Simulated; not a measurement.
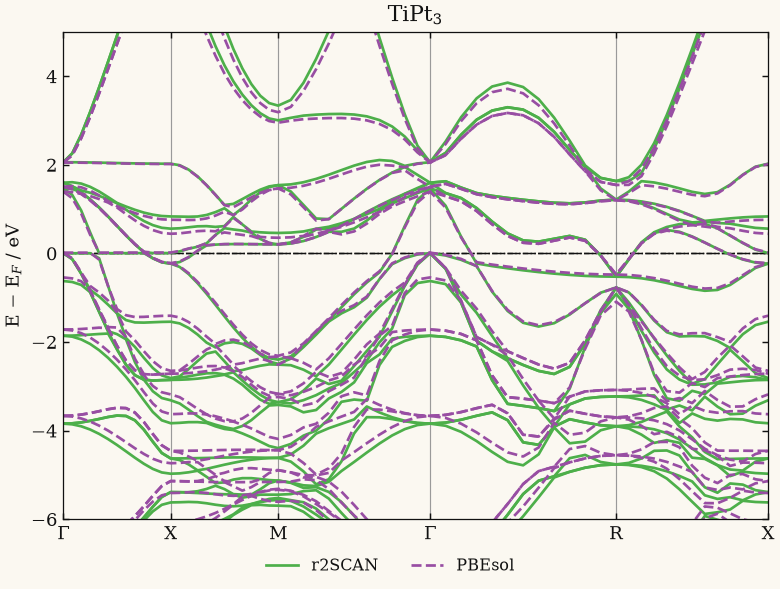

Band structures of TiPt₃, space group Pm-3m, 4 atoms in the cell (cubic a = 3.897 Å), by two methods on the same cell. Each is counted from its own Fermi level.

What changes from one method to the other?

Both give a metal. Levels within 1 eV of the Fermi level in either run differ by 0.04 eV on average and by 0.17 eV at most (at R). Filled levels 1 to 5 eV under it lie 0.15 eV higher on average in PBEsol than in r2SCAN.

Settings. r2SCAN: all-electron LAPW, no spin polarisation, no spin-orbit coupling, 7×7×7 k mesh, Fermi-Dirac smearing of 0.05 eV. PBEsol: all-electron LAPW, no spin polarisation, no spin-orbit coupling, 7×7×7 k mesh, Fermi-Dirac smearing of 0.05 eV.

The cell is at 5 GPa in r2SCAN and 0 GPa in PBEsol. Spin-orbit coupling is left out, which matters for Pt.

Timing: two timed runs behind this (inputs of 4 atoms) needed 39 s of wall time each, on 2 threads of Arm Neoverse V2. The hosts were shared with other jobs. The program was a development build.
